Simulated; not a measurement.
# Single-point calculation, with input and output: NbN

System: NbN (4 atoms in the cell).
Method: DFT, r2SCAN, PAW, plane waves, scalar-relativistic, spin-polarised.

The structure derives from an entry of the Crystallography Open Database. It belongs to a series of runs on one base structure; here: parallel moments, plain SCF.

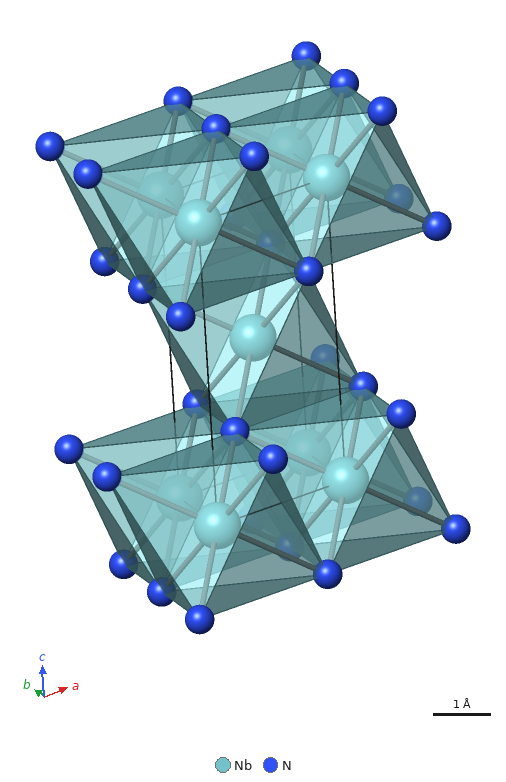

*The input geometry (polyhedral view of the reduced cell, seen slightly off an axis; polyhedra are completed across the faces of the cell). An atom can appear more than once, as a periodic image.*

### Results in brief

- outcome: converged
- space group (tolerance 0.01 Å): Fm-3m (225)
- electrons treated: 36
- free energy: −9901.3164 eV
- Fermi energy: 20.453 eV
- net moment of the cell: 0.00 μB
- integrated absolute moment: 0.00 μB
- pressure: 0.32 GPa
- largest force (length of the vector): under 0.001 eV/Å
- hardware: 2 threads of Intel Xeon @ 2.50GHz (Skylake/Cascade Lake), 189 GiB of memory available, shared host
- wall time: 38 s (CPU time 69 s)
- peak memory: 0.51 GiB

### Remarks

Warnings of the run: some starting moments were not kept; the state was not tested for a lower one.

### Input
```yaml
crystal:
  lattice:
    - [4.41, 2.205, 2.205]
    - [2.205, 4.41, 2.205]
    - [2.205, 2.205, 4.41]
  atoms:
    - { symbol: Nb, position: [0.0, 0.0, 0.0], spin: 1.0 }
    - { symbol: Nb, position: [0.5, 0.5, 0.5], spin: 1.0 }
    - { symbol: "N", position: [0.25, 0.25, 0.25] }
    - { symbol: "N", position: [0.75, 0.75, 0.75] }
magnetization:
  spin_polarized: true
hamiltonian:
  xc: r2scan
  pseudopotentials: { kind: paw }
basis:
  ecutwfc: 500
kpoints:
  mp_grid: { grid: [7, 7, 7] }
scf:
  occupations: { method: fermi_dirac, width: 0.05 }
  lower_state_search: "off"
output:
  forces: true
  stress: true
  write_density: true
  write_potential: true
  elf: true
  volumetric_format: npy
```

Launched with:
```bash
dft run input.yaml --threads 2 --pin off --max-ram 5120MiB --backend cpu --events-out ev --progress --plain --runs-dir out
```

### What the program printed
```
basis.fft_grid_basis auto: the FFT boxes are laid along the combinations [[1, -1, 0], [0, 1, 0], [0, -1, 1]] of the cell's own vectors, 3.118, 5.401 and 3.118 Å long. The dense box has 24×40×24 points. Along the cell's own vectors, as sized, it would have 40×40×40, 2.78 times as many. [...]
Engine: dft, x86_64-unknown-linux-gnu
Pseudopotentials: kind: paw
Pseudopotential: Nb, paw, valence charge 13, recommended cutoff 500 eV (meta_gga), Nb.paw
Pseudopotential: N, paw, valence charge 5, recommended cutoff 500 eV (meta_gga), N.paw
Functional definition: r2SCAN
  parameter k0 = 0.174
  parameter k1 = 0.065
  parameter a1 = 4.9479
  exchange = r2scan_x(k0 = k0, k1 = k1, a1 = a1)
  correlation = r2scan_c
Crystal: 4 atoms, lattice volume = 42.883 Å³
Basis set: ecut = 500 eV, 1081 PW (Γ), FFT grids on a1−a2, a2, −a2+a3, exchange–correlation on 96×160×96 points (64 copies of the dense FFT grid, shifted against one another)
Bands: 23, of which v1, the nominal top of the filled ones, is band 18 counted from 1 (17 counted from 0)
Symmetry: 24 space group operations
Space group: Fm-3m (ITA 225), of the structure as read, at distance tolerance 3.5e-5 Å
Magnetic group: BNS 225.116 (UNI 1618), of the structure as read, at distance tolerance 3.5e-5 Å
k-points: 44 of 343
Non-local potential: Nb, projectors of the file, l = 0: 3, l = 1: 2, l = 2: 2, l = 3: 1
Non-local potential: N, projectors of the file, l = 0: 2, l = 1: 2, l = 2: 1
PAW form: soft (Blöchl's): semilocal exchange-correlation on the pseudo side does not see the compensation charge
PAW frozen core: Nb, regenerated for the run's functional (the file was generated under x = pbe(κ = 0.804, μ = 0.2195149727645171), c = pbe(β = 0.06672455060314922))
PAW frozen core: N, regenerated for the run's functional (the file was generated under x = pbe(κ = 0.804, μ = 0.2195149727645171), c = pbe(β = 0.06672455060314922))
PAW one-centre angular grid: Nb, 590 points (default); XC on 160 Gauss nodes
PAW one-centre angular grid: N, 302 points (default); XC on 160 Gauss nodes
Initial density: superposition of atomic densities (chi_scale 0.1, normalization cell, long waves kept (reshape's long-wave potential 0.00 eV rms))
Starting moments: Σ|m| = 2 μB on 2 of 4 sites
Initial wavefunctions: pseudopotential atomic-orbital guess
Functional: x = r2scan, c = r2scan; τ floored in thin density (d = 2e-4 eV/Å³)
SCF iter   1: F=-9897.134765 eV  HF=-9902.539909 eV  |F-HF|=5.41e0  |Δ(HF+E_count)|=         —  Δρ=7.92e-2 (↑7.92e-2 ↓5.15e-2)  dr2=7.18e0  dr2_τ=2.83e-1  dr2_m=5.55e-1  M=0.471 μB ∫|m|=0.549 μB  β_m=0.30  ethr=3.10e-3  ⟨swp⟩=5.8  Hψ=9223  notcnv=0
preconditioner: auto → Kerker (q_TF=auto, 2.650 Å⁻¹)  [metal: Δε(μ)=0.011 eV  Ē_g=10.691 eV  σ=0.050 eV  W_gap=0.05  n_scr=16 (ndim 8)  ℏωp=25.4 eV  f_vac=0.000  D(μ)=1.96/eV (n_scr^D=22)]
spin=Collinear: Kerker preconditioning applied to the charge; magnetization (m = ρ↑ − ρ↓) channel mixes plain (no charge-response kernel on spin).
SCF iter   2: F=-9899.955459 eV  HF=-9901.638056 eV  |F-HF|=1.68e0  |Δ(HF+E_count)|=   9.02e-1  Δρ=5.09e-2 (↑5.09e-2 ↓3.19e-2)  dr2=2.45e0  dr2_τ=2.55e-2  dr2_m=2.81e-1  M=0.452 μB ∫|m|=0.523 μB  β_m=0.30  ethr=3.10e-3  ⟨swp⟩=2.0  Hψ=4367  notcnv=0  defer=24  κ⁻¹=1.0e0(r=1)
SCF iter   3: F=-9901.256402 eV  HF=-9901.196616 eV  |F-HF|=5.98e-2  |Δ(HF+E_count)|=   4.41e-1  Δρ=2.54e-2 (↑2.54e-2 ↓2.46e-2)  dr2=1.97e-1  dr2_τ=3.75e-2  dr2_m=1.36e-1  M=0.466 μB ∫|m|=0.528 μB  β_m=0.30  ethr=3.10e-3  ⟨swp⟩=2.6  Hψ=4059  notcnv=0  defer=24  κ⁻¹=3.7e-3(r=2)
SCF iter   4: F=-9901.208441 eV  HF=-9901.271887 eV  |F-HF|=6.34e-2  |Δ(HF+E_count)|=   7.53e-2  Δρ=1.85e-2 (↑1.85e-2 ↓1.37e-2)  dr2=1.48e-1  dr2_τ=4.13e-3  dr2_m=7.83e-2  M=0.411 μB ∫|m|=0.459 μB  β_m=0.30  ethr=5.48e-4  ⟨swp⟩=2.2  Hψ=4387  notcnv=0  defer=16  κ⁻¹=1.2e-4(r=3)
SCF iter   5: F=-9901.299087 eV  HF=-9901.269593 eV  |F-HF|=2.95e-2  |Δ(HF+E_count)|=   2.29e-3  Δρ=1.12e-2 (↑1.05e-2 ↓1.12e-2)  dr2=2.81e-3  dr2_τ=2.20e-3  dr2_m=4.51e-2  M=0.363 μB ∫|m|=0.406 μB  β_m=0.30  ethr=4.11e-4  ⟨swp⟩=2.0  Hψ=3676  notcnv=0  defer=16  κ⁻¹=6.3e-5(r=4)
SCF iter   6: F=-9901.304316 eV  HF=-9901.286694 eV  |F-HF|=1.76e-2  |Δ(HF+E_count)|=   1.71e-2  Δρ=8.55e-3 (↑8.24e-3 ↓8.55e-3)  dr2=2.38e-4  dr2_τ=4.54e-4  dr2_m=2.76e-2  M=0.315 μB ∫|m|=0.354 μB  β_m=0.30  ethr=7.81e-6  ⟨swp⟩=2.0  Hψ=3983  notcnv=0  defer=15  κ⁻¹=1.3e-6(r=5)
SCF iter   7: F=-9901.307397 eV  HF=-9901.295714 eV  |F-HF|=1.17e-2  |Δ(HF+E_count)|=   9.02e-3  Δρ=6.69e-3 (↑6.69e-3 ↓6.57e-3)  dr2=4.96e-5  dr2_τ=2.60e-4  dr2_m=1.73e-2  M=0.274 μB ∫|m|=0.308 μB  β_m=0.58  ethr=6.62e-7  ⟨swp⟩=2.0  Hψ=3706  notcnv=0  defer=15
Mixer restart at iter 7: flushing history
spin-set hold released at iteration 7 (site moments contracting): the magnetisation degrees of freedom join the quasi-Newton model from the next iteration; the mixer history was flushed
SCF iter   8: F=-9901.311087 eV  HF=-9901.306286 eV  |F-HF|=4.80e-3  |Δ(HF+E_count)|=   1.06e-2  Δρ=3.95e-3 (↑3.95e-3 ↓3.95e-3)  dr2=1.51e-5  dr2_τ=1.80e-4  dr2_m=6.13e-3  M=0.212 μB ∫|m|=0.237 μB  β_m=1.20  ethr=1.38e-7  ⟨swp⟩=3.0  Hψ=4003  notcnv=0  defer=15  κ⁻¹=1.0e0(r=1)
SCF iter   9: F=-9901.315561 eV  HF=-9901.314073 eV  |F-HF|=1.49e-3  |Δ(HF+E_count)|=   7.79e-3  Δρ=8.06e-4 (↑6.21e-4 ↓8.06e-4)  dr2=4.54e-5  dr2_τ=2.75e-5  dr2_m=1.88e-4  M=0.085 μB ∫|m|=0.089 μB  β_m=1.20  ethr=4.19e-8  ⟨swp⟩=4.0  Hψ=5877  notcnv=0  defer=15  κ⁻¹=1.3e-2(r=2)
SCF iter  10: F=-9901.316298 eV  HF=-9901.315623 eV  |F-HF|=6.76e-4  |Δ(HF+E_count)|=   1.55e-3  Δρ=2.24e-4 (↑1.72e-4 ↓2.24e-4)  dr2=1.11e-5  dr2_τ=1.48e-6  dr2_m=1.02e-5  M=0.032 μB ∫|m|=0.032 μB  β_m=1.20  ethr=4.19e-8  ⟨swp⟩=3.9  Hψ=5637  notcnv=0  defer=15  κ⁻¹=2.8e-3(r=3)
SCF iter  11: F=-9901.316396 eV  HF=-9901.316146 eV  |F-HF|=2.50e-4  |Δ(HF+E_count)|=   5.24e-4  Δρ=1.01e-4 (↑8.08e-5 ↓1.01e-4)  dr2=3.78e-6  dr2_τ=1.50e-7  dr2_m=9.73e-7  M=0.015 μB ∫|m|=0.016 μB  β_m=1.20  ethr=3.08e-8  ⟨swp⟩=2.1  Hψ=3706  notcnv=0  defer=15  κ⁻¹=3.7e-4(r=4)
SCF iter  12: F=-9901.316422 eV  HF=-9901.316364 eV  |F-HF|=5.74e-5  |Δ(HF+E_count)|=   2.18e-4  Δρ=5.26e-5 (↑5.01e-5 ↓5.26e-5)  dr2=1.58e-6  dr2_τ=3.09e-8  dr2_m=1.36e-7  M=0.006 μB ∫|m|=0.007 μB  β_m=1.20  ethr=1.05e-8  ⟨swp⟩=2.0  Hψ=3655  notcnv=0  defer=15  κ⁻¹=3.0e-5(r=5)
SCF iter  13: F=-9901.316427 eV  HF=-9901.316424 eV  |F-HF|=3.28e-6  |Δ(HF+E_count)|=   5.93e-5  Δρ=1.51e-5 (↑1.45e-5 ↓1.51e-5)  dr2=1.62e-7  dr2_τ=4.24e-9  dr2_m=2.91e-8  M=-0.002 μB ∫|m|=0.002 μB  β_m=1.20  ethr=4.39e-9  ⟨swp⟩=3.0  Hψ=4048  notcnv=0  defer=15  κ⁻¹=7.9e-6(r=6)
SCF iter  14: F=-9901.316427 eV  HF=-9901.316420 eV  |F-HF|=7.21e-6  |Δ(HF+E_count)|=   4.03e-6  Δρ=1.18e-5 (↑1.18e-5 ↓1.09e-5)  dr2=5.90e-8  dr2_τ=3.49e-9  dr2_m=2.49e-8  M=-0.003 μB ∫|m|=0.003 μB  β_m=1.20  ethr=2.78e-10  ⟨swp⟩=9.7  Hψ=13687  notcnv=0  κ⁻¹=1.7e-6(r=7)
SCF iter  15: F=-9901.316427 eV  HF=-9901.316426 eV  |F-HF|=1.81e-6  |Δ(HF+E_count)|=   6.15e-6  Δρ=7.06e-6 (↑7.06e-6 ↓6.65e-6)  dr2=2.45e-8  dr2_τ=1.32e-9  dr2_m=9.41e-9  M=-0.001 μB ∫|m|=0.001 μB  β_m=1.20  ethr=1.64e-10  ⟨swp⟩=9.1  Hψ=13334  notcnv=0  κ⁻¹=5.9e-7(r=8)
SCF iter  16: F=-9901.316428 eV  HF=-9901.316428 eV  |F-HF|=2.33e-8  |Δ(HF+E_count)|=   2.04e-6  Δρ=2.15e-6 (↑1.68e-6 ↓2.15e-6)  dr2=1.99e-9  dr2_τ=1.31e-10  dr2_m=6.50e-10  M=0.000 μB ∫|m|=0.000 μB  β_m=1.20  ethr=6.80e-11  ⟨swp⟩=9.2  Hψ=13405  notcnv=0  κ⁻¹=3.7e-7(r=8)
SCF iter  17: F=-9901.316428 eV  HF=-9901.316428 eV  |F-HF|=2.66e-8  |Δ(HF+E_count)|=   4.99e-8  Δρ=1.64e-6 (↑1.27e-6 ↓1.64e-6)  dr2=7.41e-10  dr2_τ=7.49e-11  dr2_m=4.22e-10  M=0.000 μB ∫|m|=0.000 μB  β_m=1.20  ethr=5.53e-12  ⟨swp⟩=6.8  Hψ=9982  notcnv=0  κ⁻¹=6.9e-7(r=8)
iter 18 did not close the SCF: its close was put off for a magnetic moment that had not settled (scf_convergence_deferred on its scf_iter line)
SCF iter  18: F=-9901.316428 eV  HF=-9901.316428 eV  |F-HF|=1.13e-8  |Δ(HF+E_count)|=   2.98e-8  Δρ=7.05e-7 (↑6.84e-7 ↓7.05e-7)  dr2=2.21e-10  dr2_τ=1.53e-11  dr2_m=8.58e-11  M=0.000 μB ∫|m|=0.000 μB  β_m=1.20  ethr=2.06e-12  ⟨swp⟩=7.0  Hψ=10810  notcnv=0  κ⁻¹=6.9e-6(r=8)
SCF iter  19: F=-9901.316428 eV  HF=-9901.316428 eV  |F-HF|=1.11e-9  |Δ(HF+E_count)|=   1.48e-8  Δρ=1.70e-7 (↑1.70e-7 ↓1.44e-7)  dr2=1.09e-11  dr2_τ=1.43e-12  dr2_m=4.28e-12  M=0.000 μB ∫|m|=0.000 μB  ethr=1.00e-12  ⟨swp⟩=3.8  Hψ=10981  notcnv=0
WARN: the starting moments were not kept: the SCF closed with an absolute magnetisation of 7.8e-6 μB, where they sum to 2 μB in size (2 sites). That is at most 0.1 of that sum. Measured as dr2_m measures the in/out step, that magnetisation stands 1.2e-11 eV from none, at or under the dr2_threshold of 1.0e-7 eV: it is no larger than a step whose dr2_m would equal this threshold. The system may hold no moment; this SCF shows only that its start led to no more than that. To try another start: raise the starting moments (crystal.atoms[].spin, magnetization.per_species, magnetization.initial_magnetization, or on a non-collinear deck that types none of these the spinor_matrix: blocks that start its atoms; where the total moment is fixed, keep their sum and leave initial_magnetization as it is; typed ones take the place of any that the run laid by itself, positive ones on a crystal's lanthanoids without a Hubbard term where scf.initial_density.shell_occupations: [] is typed) or, if the notice of its spin-set hold's release reads "site moments contracting" or "site moments show no strong build", lengthen the hold (scf.mixing.spin_hold: { on: { confirm: 4 } }). Each may lead to a state that holds a moment. A second SCF, from the converged charge density, with the starting moments and any scf.initial_density.shell_occupations laid on it anew, would have followed, and was not run: the deck does not ask for one (magnetization.retry_lost_moments is false, the default). To let it run, set magnetization.retry_lost_moments: true and run the deck again, where that key's refused combinations let it; where memory then withholds it, that run's warning says so.
SCF 1 converged in 19 iterations: F = -9901.316428 eV  dr2 = 1.09e-11
  greatest PAW one-centre occupation: 1.000 electrons in one spin orbital (limit 2), on the Nb atom at site 1 (counted from 0), in its partial waves of l = 0
```

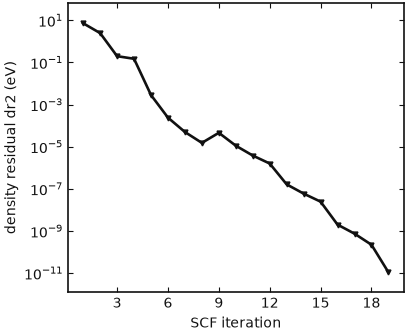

*Convergence of the self-consistent field: density residual dr2 against the SCF iteration.*

The residual comes down, with one marked jump up, by a factor of about 3, at step 9.

```
this state was not tested for a lower state beside it, because the mixer in use, unlike msr1, does not test its closes by its own steps (another_mixer; see scf.mixing.algorithm and scf.lower_state_search)
SCF converged after 19 iterations
Magnetization: 0.0000 μB (18.0000 up, 18.0000 down)
Absolute magnetization: 0.0000 μB (∫|ρ↑−ρ↓|, with the PAW one-centre terms)
Spin contamination: 0.0000 ħ² per cell (⟨S²⟩ above its minimum at these occupations)
Per-site moments (μB) at R_I (Å): [(7.131185207558618e-7, 0.9095625), (7.131185207341275e-7, 0.9095625), (2.3653392197834447e-7, 0.9095625), (2.365339219767079e-7, 0.9095625)]
Free energy (F): -9901.316428 eV
Harris-Foulkes:  -9901.316428 eV  (|F-HF|=1.11e-9)
Internal energy: -9901.297295 eV  (E = F + TS)
E sigma→0 (E₀):  -9901.306861 eV
Entropy (-TS):   -0.019133 eV (-4.783 meV/atom)
Fermi energy:    20.452749 eV
--- Per-component energies (eV) ---
  E_band       = -55.016834
  E_kinetic    = 1055.916898
  E_local      = -1458.136361  (includes V_loc(G=0)·N_el)
  E_nonlocal   = 326.230332
  E_hartree    = 440.676994
  E_xc         = -461.726379
  E_vxc        = -645.589917  (∫ρ·V_xc dr)
  E_paw        = -6436.947467  (= ΣΔE_a)
  E_vpaw       = -253.574161  (= ΣTr[D̂ρ^β])
  E_aug_tail   = 0.000046  (compensation charges beyond the density's cutoff)
  E_vtau       = 38.782406  (kinetic-family band-sum trace: ∫τ·v_τ [+ j·A + Jᵃ·Aᵃ] dr)
  E_ewald      = -3366.867368
  E_core_change = -0.443991  (= ΣΔE_core)
  E_smearing   = -0.019133  (= −TS)
  E_closure    = -0.000000  (closes the sum)
  Σ components = -9901.316428   (vs F -9901.316428, Δ=0.00e0)
--- Forces (eV/Å), atoms counted from 1 ---
  atom   1  Nb    -0.00000000    -0.00000000    -0.00000000
  atom   2  Nb    -0.00000000    -0.00000000     0.00000000
  atom   3  N     -0.00000000    -0.00000000    -0.00000000
  atom   4  N      0.00000000    -0.00000000    -0.00000000
  max |Σ_I F_I| component: 6.73e-29 eV/Å
--- Stress (GPa, compression-positive) ---
        0.319555      -0.343182      -0.343182
       -0.343182       0.319555      -0.343182
       -0.343182      -0.343182       0.319555
  P = ⅓ Tr σ = 0.3196 GPa (3.196 kbar)
--- Band table (eV; the first three rows and the last of 88) ---
  k-point 0 ↑: bands = ["-37.8751", "-37.7379", "-13.8710", "-12.9034", "-12.9034", "-12.8149", "-12.8149", "-12.8121", "1.8103", "4.2881", "11.0262", "13.0951", "13.0951", "16.8580", "16.8586", "16.8586", "18.4377", "18.4377", "18.4387", "20.4289", "20.4289", "21.9467", "21.9467"]
  k-point 1 ↑: bands = ["-37.8513", "-37.7278", "-13.7867", "-13.0431", "-12.9849", "-12.9316", "-12.8512", "-12.8354", "2.1870", "3.9713", "11.5411", "13.3235", "13.4799", "14.8919", "15.9325", "16.0380", "18.2715", "19.4449", "19.5160", "21.1056", "21.2089", "21.7839", "22.1457"]
  k-point 2 ↑: bands = ["-37.7941", "-37.7086", "-13.5722", "-13.3491", "-13.3428", "-12.9915", "-12.9348", "-12.9140", "2.9372", "3.4788", "12.4498", "12.9274", "13.8043", "14.0494", "14.7366", "15.1079", "18.0999", "20.1835", "21.0153", "21.2574", "21.7731", "22.0965", "22.6657"]
  k-point 43 ↓: bands = ["-37.7940", "-37.7858", "-13.4159", "-13.3403", "-13.0059", "-12.9348", "-12.9165", "-12.8483", "2.9373", "3.1847", "12.7995", "12.9268", "13.8228", "14.6904", "14.7373", "15.1075", "18.0995", "19.7254", "20.1765", "21.0166", "21.2574", "21.5441", "22.6648"]
```

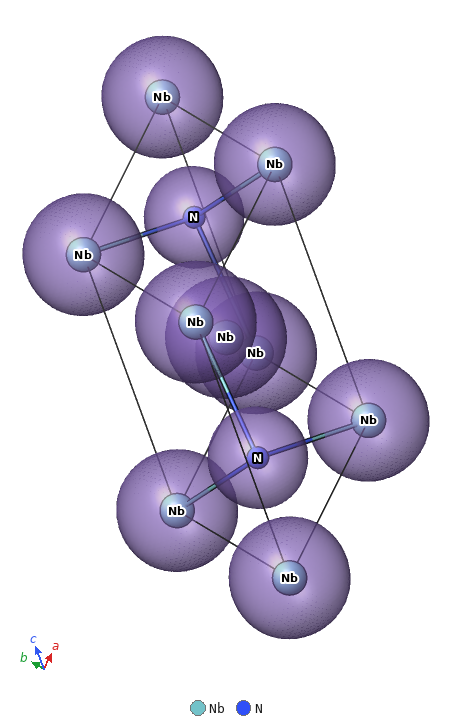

*Isosurface of the valence charge density (pseudo) at 1 e/Å³ (purple), seen slightly off an axis. Sticks mark near contacts. The outline is the calculation cell.*

At this value the density breaks into separate islands; it holds about 65 % of the electrons treated as valence (semicore included). It is pinched off along the Nb–N (2.20 Å) contacts. On the grid the lowest density along these lines, outside the cores, is 0.53 e/Å³ (Nb–N, 2.20 Å). In a PAW calculation such maps are meaningful between the atoms, not at the nuclei.

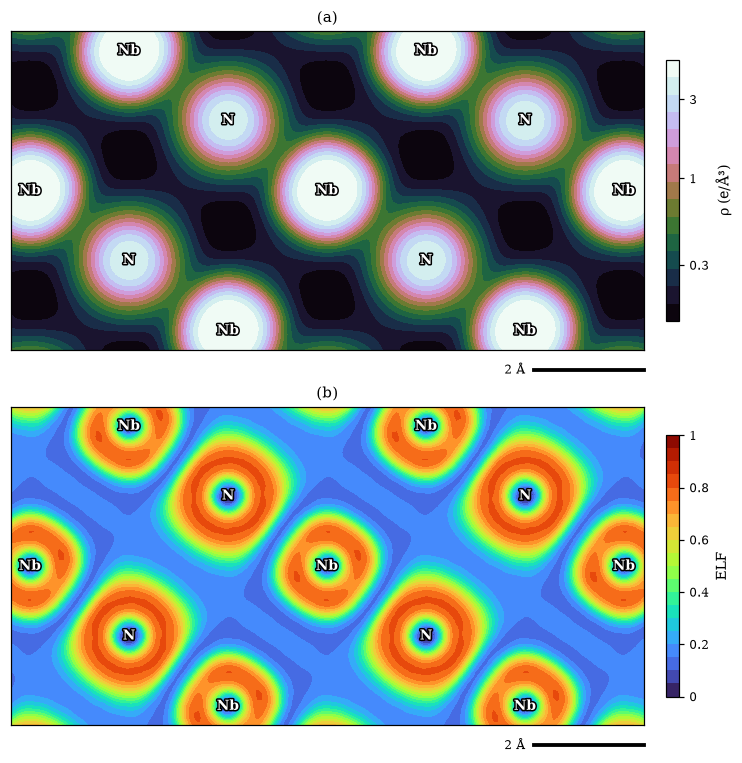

*(a) valence charge density (pseudo); (b) ELF on the (101̄) plane of the calculation cell.*

The section cuts through Nb and N sites. Nb–N (2.21 Å): ρ is about 0.53 e/Å³ halfway; the ELF is about 0.15 at the midpoint (a polar contact without a shared pair, in a metal). Away from the nuclei the density in this plane falls to 0.14 e/Å³ at its lowest. The strong features right at Nb lie inside the PAW spheres (semicore, d or f shells) and say nothing about bonding.

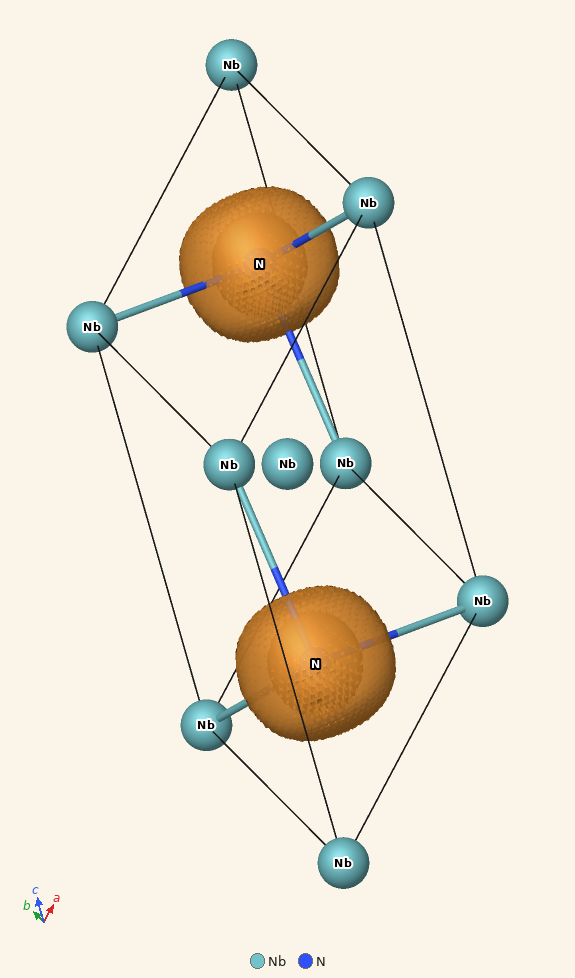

*Isosurface of the ELF at 0.75 (orange), seen slightly off an axis. Only the valence region is drawn (cores and ρ < 0.01 e/Å³ removed). Sticks mark near contacts. The outline is the calculation cell.*

Along the contacts the grid gives the following. Nb–N (2.20 Å): the ELF is about 0.15 at the midpoint (a polar contact without a shared pair, in a metal).
